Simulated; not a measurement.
# Calculations on ZrH2

**1. Relaxation**

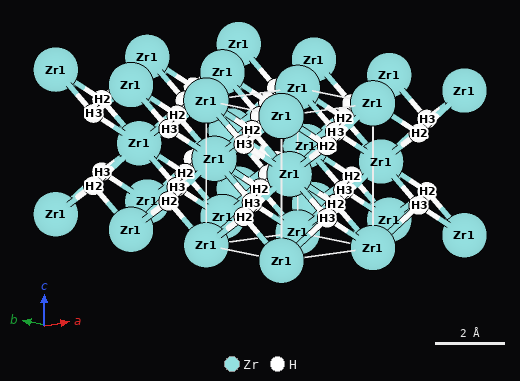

Starting structure of solid ZrH₂ (set up in I4/mmm). A ball-and-stick model of the conventional cell (2 times the calculation's cell), repeated 2 × 3 × 1 with one cell outlined, seen from a free direction. Lengths and directions refer to the drawn axes.

Case: relaxed at 12 GPa.

These are results of an electronic-structure code, DFT PBE, scalar-relativistic, plane waves, PAW, not measurements.

Input
```yaml
crystal:
  lattice:
    - [-1.7255734159, 1.7255734159, 2.1381294351]
    - [1.7255734159, -1.7255734159, 2.1381294351]
    - [1.7255734159, 1.7255734159, -2.1381294351]
  atoms:
    - { symbol: Zr, position: [0.0, 0.0, 0.0] }
    - { symbol: H, position: [0.75, 0.25, 0.5] }
    - { symbol: H, position: [0.25, 0.75, 0.5] }
basis:
  ecutwfc: 420
kpoints:
  mp_grid: { grid: [16, 16, 16] }
hamiltonian:
  xc: pbe
scf:
  occupations: { method: gaussian, width: 0.1 }
output:
  forces: true
  stress: true
  eigenvalues: true
relax:
  adjacent_minimum: "off"
  f_tol: 0.008
  max_steps: 50
  cell: { stress_tol: 0.08, p_target: 12.0 }
```

**Where does the relaxation end?**

After 3 accepted moves (4 points after the start) the energy has fallen by 0.9 meV per atom. With the target pressure of 12 GPa, the enthalpy E + pV changes by −0.4 meV per atom. All forces vanish by symmetry, so only the cell relaxes. The pressure goes from 12.48 to 12.00 GPa. At 1 point the geometry stayed and the basis and grid were re-selected for the new cell (energy shift of less than 0.05 meV per atom at most each time). The atoms keep their places relative to the cell (all moves are under 0.005 Å). The volume changes by +0.1 %, with a = b 3.451 → 3.473 Å (+0.6 %), c 4.276 → 4.226 Å (−1.2 %). Near-neighbour distances that change, for instance: Zr1–Zr1 3.451 → 3.473 Å, Zr1–Zr1 (another image) 3.245 → 3.240 Å. The space group stays I4/mmm (No. 139).

After the run, drawn alike:

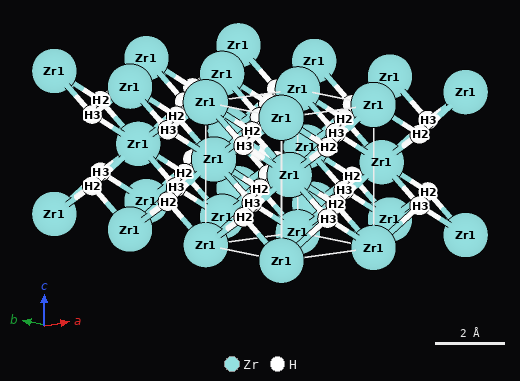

**2. Relaxation**

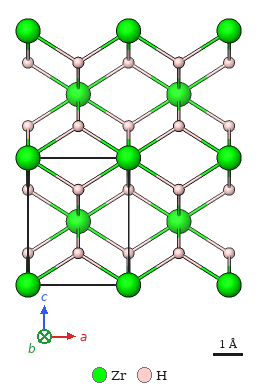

Starting structure of crystalline ZrH2 (set up in I4/mmm). A ball-and-stick model of the conventional cell (2 times the calculation's cell), repeated 2 × 1 × 2 with one cell outlined, seen along the b axis. Lengths and directions refer to the drawn axes.

Method: DFT PBE, scalar-relativistic, plane waves, PAW.

Input file:
```yaml
crystal:
  lattice:
    - [-1.76, 1.76, 2.2245]
    - [1.76, -1.76, 2.2245]
    - [1.76, 1.76, -2.2245]
  atoms:
    - { symbol: Zr, position: [0.0, 0.0, 0.0] }
    - { symbol: H, position: [0.75, 0.25, 0.5] }
    - { symbol: H, position: [0.25, 0.75, 0.5] }
basis:
  ecutwfc: 420
kpoints:
  mp_grid: { grid: [16, 16, 16] }
hamiltonian:
  xc: pbe
scf:
  occupations: { method: gaussian, width: 0.1 }
output:
  forces: true
  stress: true
  eigenvalues: true
relax:
  adjacent_minimum: "off"
  f_tol: 0.005
  max_steps: 80
  cell: { stress_tol: 0.05 }
```

**Where does the relaxation end?**

The atoms keep their places relative to the cell (all moves are under 0.005 Å). The volume changes by +0.1 %, with a = b 3.520 → 3.535 Å (+0.4 %), c 4.449 → 4.417 Å (−0.7 %). The space group stays I4/mmm (No. 139). After 3 accepted moves (4 points after the start) the energy has fallen by 0.2 meV per atom. All forces vanish by symmetry, so only the cell relaxes. The pressure goes from 0.31 to 0.00 GPa. At 1 point the geometry stayed and the basis and grid were re-selected for the new cell (energy shift of less than 0.05 meV per atom at most each time).

**3. Series**

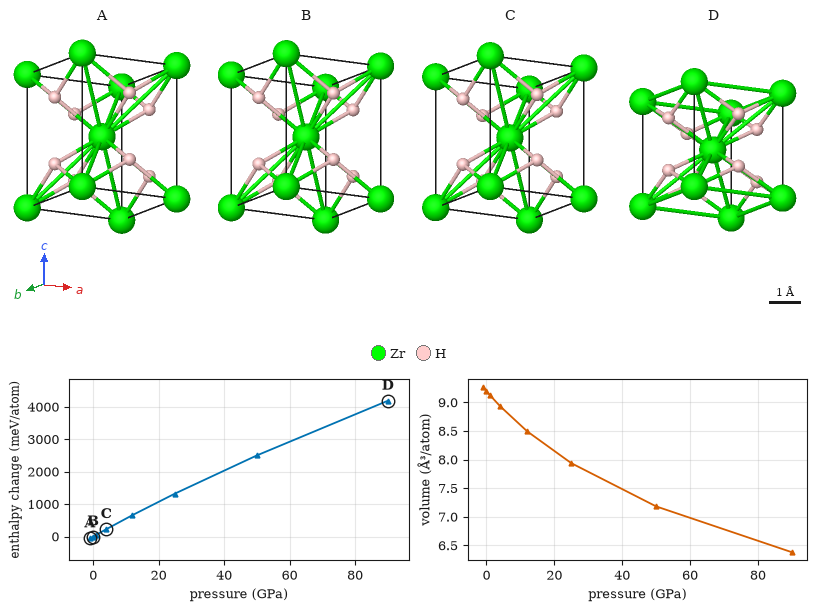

Members of a series of calculations on crystalline ZrH₂ (set up in I4/mmm), marked on the first curve. Style: ball-and-stick. Shown: the conventional cell (2 times the calculation's cell), from a free direction. Lengths and directions refer to the drawn axes.

Computed with DFT PBE, scalar-relativistic, plane waves, PAW. Settings: plane-wave cutoff 420 eV; occupations gaussian; smearing width 0.1 eV; no spin polarisation. The k-mesh is chosen for each cell (16×16×16, 18×18×18).

Q: Describe the series.

A: The structure is relaxed at several pressures. A (pressure −1.0 GPa): enthalpy change −57.6 meV/atom, volume 9.27 Å³ per atom. B (pressure 0.0 GPa): enthalpy change 0.0 meV/atom, volume 9.20 Å³ per atom. C (pressure 4.0 GPa): enthalpy change 226 meV/atom, volume 8.94 Å³ per atom. D (pressure 90.0 GPa): enthalpy change 4188 meV/atom, volume 6.38 Å³ per atom. The rest compares A with D. The volume changes by −31.2 %, with a = b 3.542 → 3.314 Å (−6.4 %), c 4.434 → 3.487 Å (−21.4 %). Among the bonded contacts that change: Zr–Zr 3.345 → 2.921 Å, Zr–Zr 3.542 → 3.314 Å, H–Zr 2.089 → 1.872 Å.

Run times: 8 of the runs behind this (inputs of 3 atoms) needed 25 to 69 s of wall time each (median 33 s), on one thread (processor not recorded). Of these: PBE cell relaxation, 25 s. The program was a development build.
